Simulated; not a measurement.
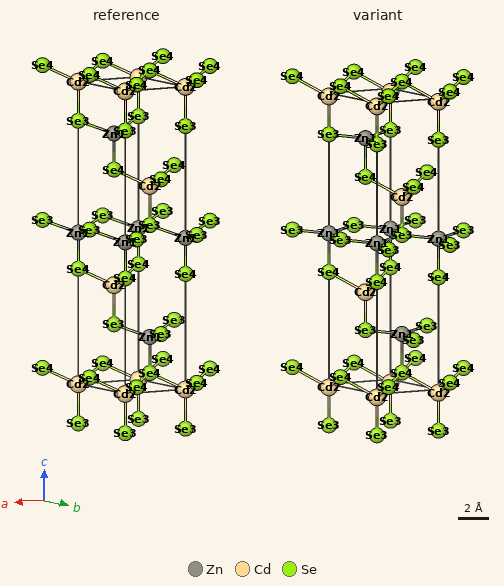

Left: a symmetric starting cell of ZnCdSe₂. Right: the same structure after one change, at the same scale. Style: ball-and-stick. Shown: the conventional cell (3 times the calculation's cell), from a free direction. Lengths and directions refer to the drawn axes.

Theory: DFT PBEsol, scalar-relativistic, plane waves, PAW. (plane-wave cutoff 420 eV; k-point mesh 12 × 12 × 12; occupations gaussian; smearing width 0.05 eV; no spin polarisation)

> What was changed?

The cell is strained by −3.8 % along c and +2.2 % across it (volume +0.3 %) and atoms are displaced by up to 0.36 Å (root mean square over those that move 0.24 Å) relative to the cell: Cd2 0.21 Å along −c, Se3 0.23 Å along −c, Zn1 0.36 Å along +c. No relaxation follows. The starting cell wasn't computed here and needn't be at equilibrium, so pressure and forces aren't due to the change alone.

> What does the change do?

The pressure is −4.2 GPa (not all of it need come from the change, since the unchanged cell can be under pressure at this level too). The principal stresses (compression positive) are −3.4 GPa along c and −4.6 GPa across it. The largest force is 1.4 eV/Å, on Cd2, along +c. The forces mostly point back along the displacements (cosine −0.91). Near-neighbour distances before and after: Se–Zn 2.474 → 2.652 Å, Cd–Se 2.639 → 2.793 Å, Cd–Se 2.688 → 2.604 Å, Se–Zn 2.552 → 2.495 Å. The space group stays R3m (No. 160).

Cost: the PBEsol single point behind this (4 atoms in its input) took 67 s (wall time) on one thread (processor not recorded). The command was `dft run input.yaml --threads 1 --pin off --max-ram 1331MiB --backend cpu --events-out ev --progress --plain --runs-dir out`. The program was a development build.
